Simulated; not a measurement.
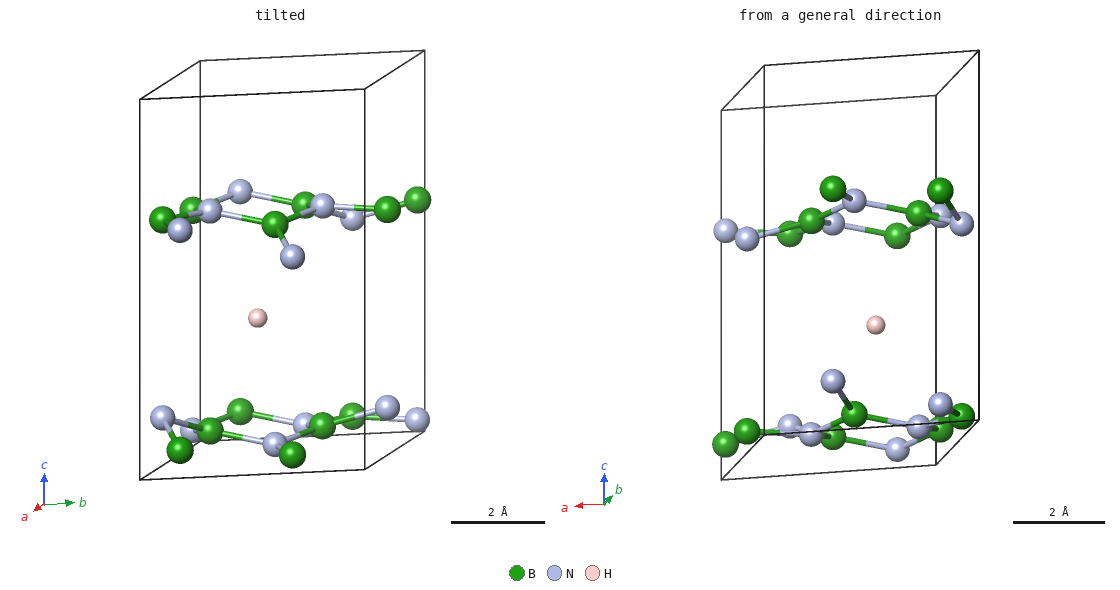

Shown here is a ball-and-stick view of the crystal, taken slightly off an axis and from a general direction. The frame is the supercell; atoms at its boundary are shown with their periodic copies. The host is BN, in a cell of 16 sites, and the cell is neutral.

Name the defect and give its surroundings.

Answer. An interstitial hydrogen atom. It has no bonds drawn to it.

Computed with DFT PBE, scalar-relativistic, plane waves, PAW. Settings: a kinetic-energy cutoff of 420 eV, a 1×1×1 sampling of the Brillouin zone, Gaussian smearing of 0.01 eV, collinear spins.

Does a spin moment come with the defect?

Answer. Yes, a net moment of 1.0 μB per cell in this solution.

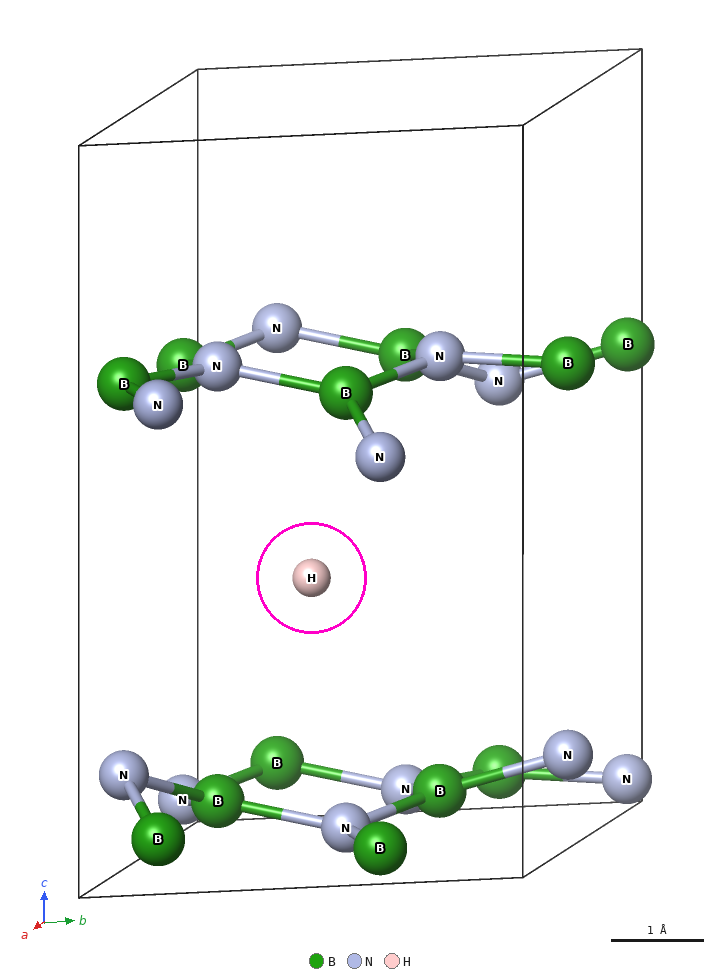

The same cell with a ring at the defect's site.

The atoms were relaxed in the host's cell with the program, DFT PBE, scalar-relativistic, plane waves, PAW.

The PBE relaxation behind this (17 atoms in its input) took 22 s on 4 threads of virtual AMD Turin (Zen 5), with a peak memory of 0.4 GiB. The machine was shared, so the time is rough. The program was a development build.
